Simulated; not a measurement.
# Molecular dynamics, with input and output: NaMg$_{8}$O$_{8}$ (charge +1) (part 2 of 2)

The same run, continued: NaMg$_{8}$O$_{8}$ (defect cell, 17 atoms in the cell, total charge +1); DFT PBE, scalar-relativistic, plane waves, PAW, PAW set soft_1, no spin polarisation; cutoff 420 eV, 2×2×2 k-mesh, Fermi–Dirac smearing of 0.02 eV. The structure derives from an entry of the Crystallography Open Database. It belongs to a series of runs on one base structure; here: dynamics from the start.

Geometry of the input (Å; fractional positions):
```
0.0000  3.8820  3.8820
3.8820  0.0000  3.8820
3.8820  3.8820  0.0000
Mg -0.0003  0.0001  0.0004
O  0.2422  0.2427  0.2729
Mg -0.0003  0.0002  0.5000
O  0.2421  0.2427  0.7425
Mg -0.0370  0.5125  0.0123
O  0.2444  0.7520  0.2519
Mg -0.0003  0.5006  0.5000
O  0.2422  0.7731  0.7425
Mg 0.5120  -0.0364  0.0123
O  0.7516  0.2448  0.2519
Mg 0.5000  0.0002  0.5000
O  0.7726  0.2427  0.7425
Mg 0.5121  0.5125  0.0123
O  0.7516  0.7521  0.2519
Mg 0.5121  0.5124  0.4634
O  0.7516  0.7521  0.7447
Na 0.3748  0.3753  0.8751
```

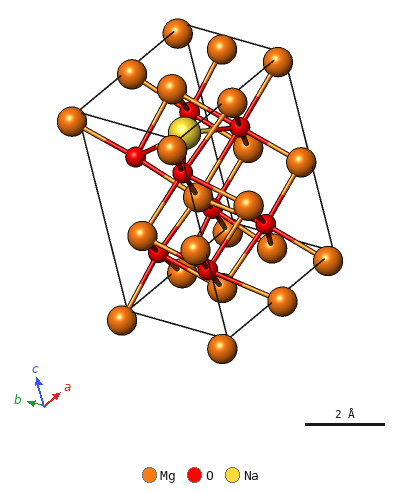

*The geometry at step 164 of the log (ball-and-stick view of the cell of the calculation, seen slightly off an axis).*

```
SCF converged after 7 iterations
Free energy (F): -21433.202269 eV
Harris-Foulkes:  -21433.202269 eV  (|F-HF|=4.29e-10)
Internal energy: -21433.202269 eV  (E = F + TS)
E sigma→0 (E₀):  -21433.202269 eV
Fermi energy:    16.237263 eV
--- Per-component energies (eV) ---
  E_band       = -1915.984955
  E_kinetic    = 2143.129661
  E_local      = -13213.538782  (includes V_loc(G=0)·N_el)
  E_nonlocal   = 2267.245476
  E_hartree    = 4376.400940
  E_xc         = -860.893907
  E_vxc        = -1105.234977  (∫ρ·V_xc dr)
  E_paw        = -3993.762876  (= ΣΔE_a)
  E_vpaw       = -760.392739  (= ΣTr[D̂ρ^β])
  E_aug_tail   = 0.004856  (compensation charges beyond the density's cutoff)
  E_ewald      = -12151.787637
  E_smearing   = -0.000000  (= −TS)
  E_closure    = 0.000000  (closes the sum)
  E_deformation_potential = 25.306238  (in the stress; not in F)
  Σ components = -21433.202269   (vs F -21433.202269, Δ=0.00e0)
--- Forces (eV/Å), atoms counted from 1 ---
  atom   1  Mg    -0.86276357    -0.35739449     0.73856637
  atom   2  O     -0.00472736     0.41116606    -1.66280128
  atom   3  Mg    -0.95576574    -0.26732014     0.22485289
  atom   4  O     -2.43119792    -0.07632570    -2.07205023
  atom   5  Mg    -1.60321076     0.35323513     0.56561518
  atom   6  O      1.53711601    -0.07702989    -0.44126028
  atom   7  Mg     0.90752764    -1.96604753     0.30905455
  atom   8  O      1.85812445     0.74348604     1.86301163
  atom   9  Mg    -0.71118744     0.37618169     1.12197193
  atom  10  O     -0.52731475    -0.47460758    -0.19463872
  atom  11  Mg     0.00922080     1.17761105    -0.92833485
  atom  12  O     -1.04248717     0.96863466     0.75747429
  atom  13  Mg     0.22780564     0.46387257     0.88558438
  atom  14  O      0.47708096    -0.87274465    -0.86960749
  atom  15  Mg     0.85518245    -0.63636778     1.15471870
  atom  16  O      0.85274108    -0.87033472    -1.40365149
  atom  17  Na     1.41386342     1.10396430    -0.04847590
  max |Σ_I F_I| component: 2.97e-5 eV/Å
--- MD trajectory: 300 steps, t = 0.0 → 300.0 fs ---
  final state: T = 465.5 K   F+E_penalty+E_count = -21433.20226885 eV   E_kin = 1.022861 eV
```

**Trajectory as extended XYZ (Å, eV, eV/Å), 12 of the 301 frames kept, from step=0 to step=300**
```
17
Lattice="0.0000 3.8820 3.8820 3.8820 0.0000 3.8820 3.8820 3.8820 0.0000" Properties=species:S:1:pos:R:3:forces:R:3 step=0 time_fs=0.0 energy=-21434.15971 temperature=564.7
Mg    0.0020    0.0003   -0.0006    0.0111   0.0093  -0.0096
O     2.0015    1.9994    1.8822    0.0179   0.0218  -0.0210
Mg    1.9417    1.9400   -0.0004   -0.0096  -0.0114  -0.0108
O     3.8246    3.8224    1.8822   -0.0228  -0.0189  -0.0202
Mg    2.0373   -0.0956    1.8459   -0.0040   0.0057   0.0070
O     3.8972    1.9267    3.8684   -0.0011   0.0010   0.0009
Mg    3.8841    1.9397    1.9420    0.0102  -0.0094   0.0091
O     5.8835    3.8225    3.9411    0.0185  -0.0204   0.0212
Mg   -0.0938    2.0355    1.8463    0.0071  -0.0053   0.0045
O     1.9283    3.8956    3.8681    0.0018  -0.0019   0.0019
Mg    1.9417    3.8820    1.9416   -0.0100   0.0109   0.0116
O     3.8245    5.8814    3.9412   -0.0225   0.0206   0.0194
Mg    2.0372    2.0357    3.9772   -0.0036  -0.0073  -0.0060
O     3.8973    3.8953    5.8370   -0.0013  -0.0010  -0.0011
Mg    3.7881    3.7866    3.9771    0.0080   0.0041  -0.0049
O     5.8104    5.8085    5.8371    0.0014   0.0016  -0.0016
Na    4.8540    4.8519    2.9117   -0.0010   0.0004  -0.0001
17
Lattice="0.0000 3.8820 3.8820 3.8820 0.0000 3.8820 3.8820 3.8820 0.0000" Properties=species:S:1:pos:R:3:forces:R:3 step=27 time_fs=27.0 energy=-21433.20953 temperature=213.8
Mg    0.0117   -0.0649    0.0632   -0.0521   0.5368  -0.6397
O     1.9064    1.9411    1.8217    2.0106   1.7991  -0.0273
Mg    1.9498    1.9366   -0.0652    0.1547  -0.2510   1.0000
O     3.8373    3.7429    1.8864   -0.9178  -0.9356  -0.0460
Mg    2.0950   -0.0424    1.9476   -0.8022  -0.1659  -0.4537
O     3.8808    1.8557    3.8324    0.0432   0.1235  -0.0808
Mg    3.8331    1.9082    1.9889    0.4416  -0.0003  -1.1182
O     5.8035    3.8940    3.9011    0.3582  -0.4021   0.2526
Mg   -0.0586    2.1419    1.7120   -0.1689  -1.2137   1.4449
O     1.9438    3.8533    3.9568    0.5877   0.1423  -0.9698
Mg    1.9989    3.9040    1.9948   -0.4200  -0.8065  -0.3554
O     3.8052    5.8692    4.0085   -0.5447   0.2610   0.8941
Mg    2.0051    1.9823    4.0298   -0.9731  -0.1620  -1.4177
O     3.9754    3.9045    5.8900   -0.5755   0.3061  -0.1823
Mg    3.8310    3.6978    4.0117   -0.0237   2.0429  -1.0336
O     5.8689    5.8294    5.8332   -0.2216  -0.2087   0.7996
Na    4.6504    4.9407    2.8191    1.1035  -1.0660   1.9334
17
Lattice="0.0000 3.8820 3.8820 3.8820 0.0000 3.8820 3.8820 3.8820 0.0000" Properties=species:S:1:pos:R:3:forces:R:3 step=55 time_fs=55.0 energy=-21433.35788 temperature=420.0
Mg   -0.0094   -0.0769    0.0387   -0.2819   0.2294   0.1580
O     1.9828    2.0181    1.9707    1.0150  -0.2865  -1.7809
Mg    1.9536    1.8830    0.0798   -0.5698   0.6941  -0.9402
O     3.8643    3.7214    1.9412   -0.5604   0.3964  -1.2269
Mg    2.0498   -0.0638    1.8517   -0.6073  -1.5185   0.5152
O     3.8214    1.8725    3.8620    1.4738  -0.4341   0.4738
Mg    3.9295    1.8646    1.9836   -0.0815   0.5623   0.3002
O     5.8407    3.8265    3.9257   -0.2340  -0.3351   0.0048
Mg   -0.0408    2.0472    1.7904   -1.7862   0.2669  -0.2774
O     1.9340    3.8504    3.8627   -0.6291  -0.2245   0.8250
Mg    1.8962    3.8501    1.9545    1.3773   0.7971  -0.1717
O     3.7979    5.7959    4.0360   -0.3057   1.2530   0.5392
Mg    1.9751    1.9544    3.9618    1.2516   1.1356   2.4842
O     3.8732    3.8768    5.8643    0.4902  -0.5208  -0.4615
Mg    3.7914    3.7299    3.9181   -0.2260  -0.3200   0.9147
O     5.8901    5.7478    5.9337   -0.6109   0.8950  -1.3971
Na    4.7589    4.9206    2.8952    0.2850  -2.5902   0.0407
17
Lattice="0.0000 3.8820 3.8820 3.8820 0.0000 3.8820 3.8820 3.8820 0.0000" Properties=species:S:1:pos:R:3:forces:R:3 step=82 time_fs=82.0 energy=-21433.14455 temperature=474.9
Mg   -0.0528   -0.0652   -0.0408    0.8003   0.0321   0.2603
O     2.0872    1.9071    1.9339   -0.6638  -0.1934   0.1443
Mg    1.9431    1.8638    0.0467    0.7642  -1.2601   0.3687
O     3.7787    3.7829    1.8598    1.6160   0.4077   1.6405
Mg    2.0092   -0.2265    1.8675    0.2325   0.6675  -0.6964
O     4.0086    1.8594    3.9290   -3.2916   0.0936   0.2503
Mg    3.9096    1.8926    2.0056   -0.4750  -0.7963  -1.0575
O     5.8896    3.6361    4.0122   -0.1952   1.8286  -1.4851
Mg   -0.1320    1.8489    1.9864    0.2655   1.5134  -2.1814
O     1.8556    3.8450    3.8602    0.3863  -0.4245   0.3097
Mg    1.8950    3.7728    1.9114   -0.4627   0.0125   1.2800
O     3.8598    5.8000    3.8956   -0.2560  -0.3043   1.3245
Mg    2.0655    2.0209    4.0560    0.0975  -1.0016  -1.2780
O     3.8598    3.7660    5.7798   -0.0525   0.2950   0.8948
Mg    3.6851    3.7278    3.9440    1.3605   0.1277   0.0212
O     5.7591    5.7122    5.8636    0.7934  -0.3307   0.0963
Na    4.9853    4.7376    2.9696   -0.9192  -0.6673   0.1078
17
Lattice="0.0000 3.8820 3.8820 3.8820 0.0000 3.8820 3.8820 3.8820 0.0000" Properties=species:S:1:pos:R:3:forces:R:3 step=109 time_fs=109.0 energy=-21433.31071 temperature=548.1
Mg    0.0597   -0.0988    0.0904   -0.2751  -0.6221  -0.5576
O     1.9521    1.7993    1.8923   -0.2101  -0.3157   0.6261
Mg    1.9362    1.7436    0.0185   -0.3280   1.0588  -0.4839
O     3.8268    3.6930    1.9951   -0.6569  -0.6411  -1.0540
Mg    2.0627   -0.2823    1.8338   -0.2231   0.2165   1.0949
O     3.8158    1.8408    3.9130    2.9158  -0.8858  -0.5253
Mg    3.8540    1.7887    1.9317    0.2321   0.1308   1.3258
O     6.0482    3.6206    4.0056   -2.2013   0.0426  -0.9000
Mg   -0.1424    1.8768    1.8965    1.2234  -0.8593   1.0401
O     1.8944    3.7527    3.9050    1.3060  -0.3877  -0.6134
Mg    1.9051    3.6796    1.9481    1.0784   0.4497   0.5254
O     3.8226    5.7311    4.0037    0.9150  -0.6230  -1.8829
Mg    2.0691    1.8931    3.9424   -1.6588   0.4031   0.5867
O     3.9344    3.7386    5.8771   -1.1014   0.0343  -0.1027
Mg    3.8161    3.6659    4.0041   -1.7594  -0.6276   1.0337
O     5.7748    5.6066    5.8219    0.0078   0.6938   0.4518
Na    4.9158    4.5991    3.0378    0.7357   1.9327  -0.5648
17
Lattice="0.0000 3.8820 3.8820 3.8820 0.0000 3.8820 3.8820 3.8820 0.0000" Properties=species:S:1:pos:R:3:forces:R:3 step=136 time_fs=136.0 energy=-21433.26950 temperature=541.4
Mg    0.0601   -0.2295    0.0940   -0.4747   0.3424   0.5619
O     1.9647    1.7644    1.8506   -0.1483  -0.4770   1.1675
Mg    1.9532    1.8116   -0.0518    0.2634  -1.8734   0.9861
O     3.8198    3.5288    2.0168   -1.0721  -1.5841  -2.6237
Mg    2.0401   -0.3075    1.8927    0.2457   0.0854  -0.3938
O     3.9121    1.6250    3.9496   -0.1512   1.5434  -0.5215
Mg    3.8565    1.6653    2.0097    0.2908   0.5697  -0.4233
O     5.8818    3.6366    3.9418    0.9075  -0.0507   1.5306
Mg   -0.0020    1.8286    1.9066   -1.2107   0.2671  -0.3819
O     2.0255    3.6678    3.8888   -1.7129   1.1685   0.4289
Mg    1.9708    3.6874    1.9737   -0.1918  -0.4527  -0.1311
O     3.8428    5.7152    3.9553    0.3942  -1.2758   0.7183
Mg    2.0156    1.8555    4.0173    0.1993  -1.4795  -1.2149
O     3.8877    3.6650    5.9786    0.7516   0.2707  -1.6059
Mg    3.7996    3.5320    4.0959    0.9948  -0.0685  -0.1116
O     5.8723    5.5944    5.8252   -0.7021  -0.1099   0.7976
Na    4.7909    4.5606    2.9382    1.6163   3.1243   1.2171
17
Lattice="0.0000 3.8820 3.8820 3.8820 0.0000 3.8820 3.8820 3.8820 0.0000" Properties=species:S:1:pos:R:3:forces:R:3 step=164 time_fs=164.0 energy=-21433.06879 temperature=464.4
Mg    0.0008   -0.2829    0.0289    0.2376  -0.2349  -0.1601
O     2.0353    1.6298    2.0177    1.3613   2.0086  -0.7474
Mg    2.0044    1.6350    0.1357    0.3204   1.1460   0.0938
O     3.8950    3.4915    1.8650   -2.2313  -1.4964  -0.6436
Mg    2.0307   -0.4024    1.9037    0.5294   1.6728   0.2335
O     3.9892    1.6986    3.9162   -1.2130  -2.1180   0.7848
Mg    3.9988    1.5942    2.0297   -1.7684   1.4389  -0.7008
O     5.8531    3.5962    4.0051    0.6863  -0.3561  -0.2716
Mg   -0.1433    1.8105    1.8924    1.7213   0.0648  -0.1095
O     1.9371    3.6673    3.9434    0.9799  -2.0471  -0.3881
Mg    1.9975    3.5884    2.0532    0.1809  -0.5523  -0.8062
O     3.8921    5.5558    4.0321   -1.2262   2.0504   0.8133
Mg    2.0770    1.6990    4.0189   -0.5105   0.5086  -0.1143
O     3.9556    3.6575    5.8384   -0.6297  -1.7438   1.1940
Mg    3.8723    3.4566    4.0002   -1.2147   1.2249   0.7926
O     5.8450    5.5748    5.9654    0.4317  -1.6129  -0.8546
Na    4.7213    4.5706    2.8901    2.3449   0.0467   0.8842
17
Lattice="0.0000 3.8820 3.8820 3.8820 0.0000 3.8820 3.8820 3.8820 0.0000" Properties=species:S:1:pos:R:3:forces:R:3 step=191 time_fs=191.0 energy=-21433.13499 temperature=545.2
Mg    0.0842   -0.3052   -0.0101   -0.4833  -1.5452   1.1240
O     2.0810    1.6701    2.0172    0.7898   0.6144  -1.4909
Mg    2.0196    1.5971    0.1372   -0.6796  -0.4371  -1.0946
O     3.9045    3.5921    1.9495   -0.4273  -2.4072  -0.4312
Mg    2.0656   -0.4244    1.9332    0.1262  -0.9559   0.3030
O     3.9438    1.4904    3.9969    0.2259   2.7702  -2.1910
Mg    3.9219    1.6410    1.9891    0.5871  -0.1028   0.9354
O     5.9226    3.4542    3.9580   -0.1945   0.1397   0.2957
Mg   -0.0500    1.6451    1.8867   -0.6697   1.1885   0.7054
O     2.0010    3.4769    3.9449   -0.8914   1.2546   0.0502
Mg    1.9953    3.5639    1.9967    0.1328  -1.6815  -0.0501
O     3.8866    5.5778    3.9960   -1.7220   0.8214   1.7171
Mg    2.0503    1.6389    4.0987    1.5843   0.7307  -0.1599
O     3.9606    3.5107    5.8877   -0.5248   0.5732  -0.5383
Mg    3.7841    3.4486    4.0406    1.7864  -0.8662  -0.5370
O     5.8407    5.3668    5.8921   -0.1130   2.6882   1.5058
Na    4.8983    4.6099    3.0153    0.4732  -2.7851  -0.1436
17
Lattice="0.0000 3.8820 3.8820 3.8820 0.0000 3.8820 3.8820 3.8820 0.0000" Properties=species:S:1:pos:R:3:forces:R:3 step=218 time_fs=218.0 energy=-21433.22314 temperature=412.3
Mg    0.0494   -0.4011    0.1110    0.9506   0.7180  -0.2567
O     2.0141    1.5417    1.8803    0.5894   0.6392   0.3144
Mg    1.9611    1.5065    0.0099    0.5045   0.9732   1.0010
O     3.8469    3.4138    2.0009    2.4543   2.0363   1.1827
Mg    2.1121   -0.5096    1.9894   -0.6713   1.1725  -0.8329
O     3.9670    1.6281    3.8744   -0.1168  -1.8459   2.4455
Mg    3.9269    1.5474    2.0676   -0.2621  -0.5350  -2.3413
O     6.0095    3.4092    4.0670   -1.1730   0.0560  -1.0688
Mg   -0.0412    1.6212    1.9944    0.4193  -0.3100  -1.1155
O     1.9584    3.5427    3.9330    0.2785  -0.6588   0.3551
Mg    2.0271    3.4227    1.9942   -1.4345   0.7906   0.7211
O     3.8346    5.5106    4.0163    0.7769  -0.8252   0.0459
Mg    2.1801    1.7555    4.0936   -1.4443  -1.3103  -0.6293
O     3.9517    3.4922    5.9127    0.4871   0.1144   0.2349
Mg    3.8525    3.4274    4.0560   -0.1458   1.0409   0.2386
O     5.8466    5.4469    5.8931    0.2467  -1.2737  -0.0927
Na    5.0143    4.5047    3.0941   -1.4595  -0.7823  -0.2021
17
Lattice="0.0000 3.8820 3.8820 3.8820 0.0000 3.8820 3.8820 3.8820 0.0000" Properties=species:S:1:pos:R:3:forces:R:3 step=245 time_fs=245.0 energy=-21433.03389 temperature=432.9
Mg    0.1472   -0.4212    0.1742   -1.1660  -0.4287  -0.7473
O     2.1120    1.6380    1.9964   -1.3034  -1.2491   0.1400
Mg    2.0382    1.5654    0.0811   -0.6636  -1.5018  -0.2944
O     3.9906    3.3153    2.0458   -0.3477   2.1313   0.7333
Mg    2.0742   -0.4759    1.8756    0.8024  -1.9104   1.7975
O     3.9662    1.4554    4.0544    0.8799   0.9813  -2.0624
Mg    3.9400    1.4928    2.0118    1.3563  -0.5795   1.9517
O     5.9920    3.3253    4.0937   -0.3835   2.5322  -0.5892
Mg    0.0152    1.5942    1.9381   -1.0002  -0.0932   1.7071
O     2.0611    3.5004    3.9888   -0.2580  -0.2684  -1.2007
Mg    2.0296    3.4989    2.0703    0.5097  -0.5094  -0.0297
O     3.8812    5.4658    4.0947    1.5057  -1.0622  -2.0043
Mg    2.1529    1.6120    3.9622    1.1126   1.7132   3.1716
O     3.9487    3.4348    6.0257    0.1166   0.5908  -0.4483
Mg    3.9063    3.3941    4.1675    0.3158  -0.8658  -0.8359
O     5.8816    5.3300    5.9219    0.4356   1.7175  -0.7157
Na    5.0095    4.4468    3.0743   -1.9120  -1.1980  -0.5734
17
Lattice="0.0000 3.8820 3.8820 3.8820 0.0000 3.8820 3.8820 3.8820 0.0000" Properties=species:S:1:pos:R:3:forces:R:3 step=273 time_fs=273.0 energy=-21433.17135 temperature=422.6
Mg    0.0885   -0.5058    0.0706    1.3382   0.6128   0.8409
O     2.0317    1.5147    2.0447    1.7621   0.9078  -0.2401
Mg    2.1091    1.4403    0.1736    0.1697   1.1013  -0.5885
O     3.8118    3.4132    1.9404    2.1709  -1.5940   0.0325
Mg    2.1736   -0.5322    1.9912    0.4540  -0.6547  -1.4300
O     4.1396    1.4556    3.9364   -2.0377   0.3025   1.0504
Mg    4.0141    1.4738    2.0792   -0.5246   0.8775  -0.6181
O     6.0344    3.4463    4.0695    0.2732  -2.2843   0.7399
Mg    0.0405    1.5619    1.9903    0.8500  -0.1484  -0.5642
O     2.0409    3.4220    3.9645    0.3999  -0.1088   1.0999
Mg    2.0534    3.4973    2.0712   -1.2486  -1.7426  -0.0314
O     3.9930    5.3788    4.0625   -0.2256  -0.0065   0.1779
Mg    2.1822    1.5745    4.1344   -0.2872  -0.6258  -2.2087
O     4.0181    3.4191    5.9420    0.0335   0.4152   0.3698
Mg    3.9244    3.2936    4.1362   -0.5623   0.0099  -0.4247
O     5.9866    5.3628    5.9326   -1.3043   1.0991   1.5014
Na    4.9397    4.2464    3.0032   -1.2612   1.8389   0.2929
17
Lattice="0.0000 3.8820 3.8820 3.8820 0.0000 3.8820 3.8820 3.8820 0.0000" Properties=species:S:1:pos:R:3:forces:R:3 step=300 time_fs=300.0 energy=-21433.20227 temperature=465.5
Mg    0.1695   -0.4627    0.0852   -0.8628  -0.3574   0.7386
O     2.1540    1.4816    2.1106   -0.0047   0.4112  -1.6628
Mg    2.1394    1.4331    0.1535   -0.9558  -0.2673   0.2249
O     4.0182    3.3262    1.9865   -2.4312  -0.0763  -2.0720
Mg    2.2998   -0.6006    1.9929   -1.6032   0.3532   0.5656
O     3.9334    1.4420    3.9930    1.5371  -0.0770  -0.4413
Mg    4.0147    1.5396    2.0584    0.9075  -1.9660   0.3091
O     5.9504    3.2419    4.0321    1.8581   0.7435   1.8630
Mg    0.1219    1.5452    1.9070   -0.7112   0.3762   1.1220
O     2.0758    3.4232    4.0320   -0.5273  -0.4746  -0.1946
Mg    2.1053    3.3522    2.1006    0.0092   1.1776  -0.9283
O     4.0220    5.3813    4.0389   -1.0425   0.9686   0.7575
Mg    2.1036    1.4985    4.1286    0.2278   0.4639   0.8856
O     4.0851    3.4698    5.9681    0.4771  -0.8727  -0.8696
Mg    3.8766    3.3036    4.0571    0.8552  -0.6364   1.1547
O     5.9515    5.3354    6.0389    0.8527  -0.8703  -1.4037
Na    4.9608    4.2836    3.0279    1.4139   1.1040  -0.0485
```

**Key numbers**

```csv
quantity,value
outcome,finished
mean temperature over the second half,473 K
trajectory,"300 steps, 300 fs"
ensemble,nvt_langevin
temperature in the input,600.0 K
time step,1 fs
electrons treated,136
potential energy (free energy of the electrons) (last step),−21433.2023 eV
Fermi energy (last step),16.237 eV
largest force (length of the vector) (last step),3.195 eV/Å
hardware,"1 thread of Intel Xeon (Granite Rapids), 32 GiB of memory available, shared host"
wall time,7.5 min
peak memory,0.5 GiB
```

**Remarks**

The cell is charged and computed with a neutralising background, so its energy and pressure depend on the cell and aren't those of a real crystal. The k-point mesh may be coarse for a cell of this size, so the results may not be converged. So short a trajectory is not equilibrated. The logged temperature at the start can lie below the typed one, since it is counted over all degrees of freedom.
